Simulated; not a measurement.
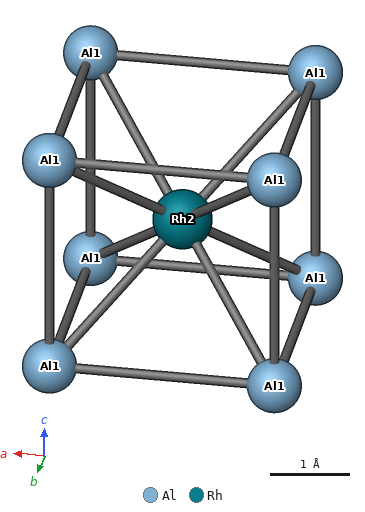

Solid AlRh (set up in P4/mmm), before the relaxation. A ball-and-stick model of the cell of the calculation, seen from a free direction.

Case: biaxial strain in the a-b plane of -1.5 %; c and atoms relaxed.

The calculation used DFT PBEsol, scalar-relativistic, plane waves, PAW.

Input file:
```yaml
crystal:
  lattice:
    - [2.9271303345, 0.0, 0.0]
    - [0.0, 2.9271303345, 0.0]
    - [0.0, 0.0, 2.9984512767]
  atoms:
    - { symbol: Al, position: [0.0, 0.0, 0.0] }
    - { symbol: Rh, position: [0.5, 0.5, 0.5] }
basis:
  ecutwfc: 420
kpoints:
  mp_grid: { grid: [14, 14, 14] }
hamiltonian:
  xc: pbesol
scf:
  occupations: { method: gaussian, width: 0.1 }
output:
  forces: true
  stress: true
  eigenvalues: true
relax:
  adjacent_minimum: "off"
  f_tol: 0.008
  max_steps: 40
  cell: { stress_tol: 0.05, fix: [a, b, gamma] }
```

### What does the optimiser find from here?

The atoms keep their places relative to the cell (all moves are under 0.005 Å). Cell: a = b unchanged at 2.927 Å, c 2.998 → 3.019 Å (+0.7 %). Volume +0.7 %. Near-neighbour distances that change, for instance: Rh2–Rh2 2.998 → 3.019 Å, Al1–Al1 2.998 → 3.019 Å, Al1–Rh2 2.556 → 2.562 Å. The space group stays P4/mmm (No. 123). Over 2 accepted moves (3 points after the start) the energy falls by 1.0 meV per cell of the calculation. All forces vanish by symmetry, so only the cell relaxes. Pressure: 4.85 GPa at the start and 3.37 GPa at the end. At 1 point the geometry stayed and the basis and grid were re-selected for the new cell (energy shift of 0.1 meV per cell of the calculation at most each time). The run took of the order of 13 core-seconds on a shared host.
